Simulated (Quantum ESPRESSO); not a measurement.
## Ni₃Si: 7 runs along one coordinate

System: Ni₃Si (4 atoms in the cell).
Method: Kohn-Sham DFT of a periodic cell, PBEsol, GBRV 1.5 PBEsol, spin-polarised (Quantum ESPRESSO 7.5).

The 7 runs differ only in the geometry, by an even scaling of the cell at fixed fractional positions. The structure derives from an entry of the Crystallography Open Database.

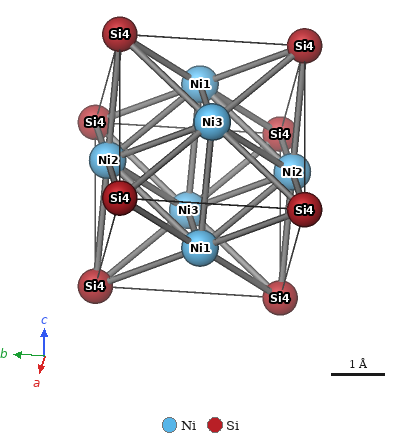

Figure 1. The structure of run 4 (ball-and-stick view of the cell of the calculation, seen at an oblique angle; atoms are numbered from 1 in the order of the input). An atom can appear more than once, as a periodic image.

## The input of run 4
```
&CONTROL
  calculation = 'scf'
  prefix = 'pwscf'
  outdir = './tmp'
  pseudo_dir = './pseudo'
  tprnfor = .true.
  tstress = .true.
  disk_io = 'low'
/
&SYSTEM
  ibrav = 0
  nat = 4
  ntyp = 2
  ecutwfc = 45
  ecutrho = 360
  nbnd = 42
  occupations = 'smearing'
  smearing = 'fd'
  degauss = 0.00367493
  nspin = 2
  starting_magnetization(1) = 0.0556
  starting_magnetization(2) = 0
/
&ELECTRONS
  conv_thr = 8d-10
  electron_maxstep = 120
  mixing_beta = 0.3
/
ATOMIC_SPECIES
Ni    58.6934 ni_pbesol_v1.4.uspp.F.UPF
Si    28.0850 si_pbesol_v1.uspp.F.UPF
CELL_PARAMETERS angstrom
   3.5420000000    0.0000000000    0.0000000000
   0.0000000000    3.5420000000    0.0000000000
   0.0000000000    0.0000000000    3.5420000000
ATOMIC_POSITIONS crystal
Ni     0.5000000000    0.5000000000    0.0000000000
Ni     0.5000000000    0.0000000000    0.5000000000
Ni     0.0000000000    0.5000000000    0.5000000000
Si     0.0000000000    0.0000000000    0.0000000000
K_POINTS automatic
8 8 8 0 0 0
```

## File pp_density.in of run 4
```
&INPUTPP
  prefix = 'pwscf'
  outdir = './tmp'
  filplot = 'density.dat'
  plot_num = 0
/
&PLOT
  nfile = 1
  filepp(1) = 'density.dat'
  iflag = 3
  output_format = 6
  fileout = 'density.cube'
/
```

## File pp_potential.in of run 4
```
&INPUTPP
  prefix = 'pwscf'
  outdir = './tmp'
  filplot = 'potential.dat'
  plot_num = 11
/
&PLOT
  nfile = 1
  filepp(1) = 'potential.dat'
  iflag = 3
  output_format = 6
  fileout = 'potential.cube'
/
```

## File pp_spin.in of run 4
```
&INPUTPP
  prefix = 'pwscf'
  outdir = './tmp'
  filplot = 'spin.dat'
  plot_num = 6
/
&PLOT
  nfile = 1
  filepp(1) = 'spin.dat'
  iflag = 3
  output_format = 6
  fileout = 'spin.cube'
/
```

Command:
```bash
OMP_NUM_THREADS=1 mpirun -n 2 pw.x -nk 2 -in pw.in > pw.out
OMP_NUM_THREADS=1 mpirun -n 1 pp.x -in pp_density.in > pp_density.out
OMP_NUM_THREADS=1 mpirun -n 1 pp.x -in pp_potential.in > pp_potential.out
OMP_NUM_THREADS=1 mpirun -n 1 pp.x -in pp_spin.in > pp_spin.out
```

Run 2 has the same physical settings and fractional positions; its lattice vectors (Å) are:
```
   3.494129    0.000000    0.000000
   0.000000    3.494129    0.000000
   0.000000    0.000000    3.494129
```

## Results, with one run withheld

```csv
run,volume per atom (Å³),"free energy per atom, from the lowest run given (meV)",pressure (GPa)
1,10.443,0.00,−1.74
2,10.665,?,?
3,10.887,16.89,−10.58
4,11.109,33.74,−14.18
5,11.331,55.33,−17.39
6,11.554,81.11,−20.21
7,11.776,110.59,−22.70
```

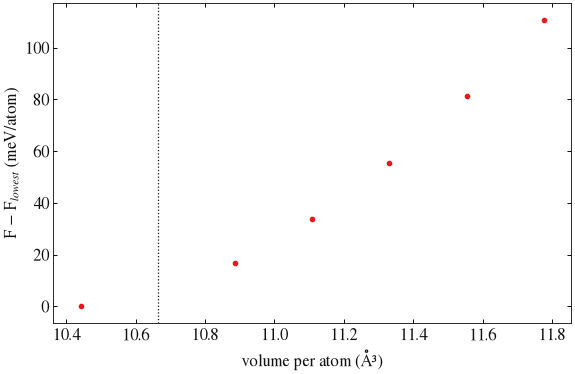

Figure 2. Free energy per atom of the runs given; the dotted line marks run 2.

What should run 2 give?

A cubic polynomial in V^(−2/3) (the Birch–Murnaghan form), fitted to the 6 runs given, misses them by at most 0.04 meV per atom. With x = V^(−2/3) − 0.20014 Å⁻², it reads F = 39.085 − 7745 x + 3.7287e+05 x² + 7.4882e+05 x³ (meV per atom). At run 2 it gives 5.42 meV per atom, and the run itself gives 5.40. The slope of the fit gives a pressure −dF/dV of −6.19 GPa there, and the run prints −6.48 GPa. The two needn't agree exactly: the fit is approximate, and the printed stress carries an error of its own. The fit has no minimum inside this range.

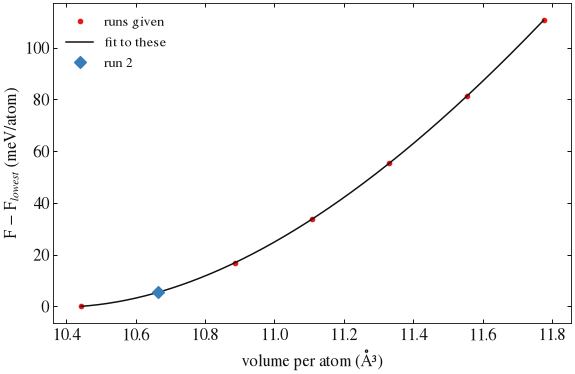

Figure 3. The fit and the withheld run.

## Some lines of the output (run 2)
```
[...]
     total energy              =   -1038.97271722 Ry
     total energy              =   -1038.97414458 Ry
     total energy              =   -1038.97416193 Ry
     total energy              =   -1038.97418557 Ry
     total energy              =   -1038.97421936 Ry
     total energy              =   -1038.97421648 Ry
     total energy              =   -1038.97422252 Ry
     total energy              =   -1038.97422288 Ry
     total energy              =   -1038.97422291 Ry
     the Fermi energy is    17.3375 ev
!    total energy              =   -1038.97422291 Ry
     The total energy is F=E-TS. E is the sum of the following terms:
     Computing stress (Cartesian axis) and pressure
          total   stress  (Ry/bohr**3)                   (kbar)     P=      -64.83
```

Timing: 7 timed runs behind this (PBEsol single point; inputs of 4 atoms) needed 55 to 73 s of wall time each (median 65 s), on 2 MPI ranks of Arm Neoverse V2. The hosts were shared, so the times are rough.
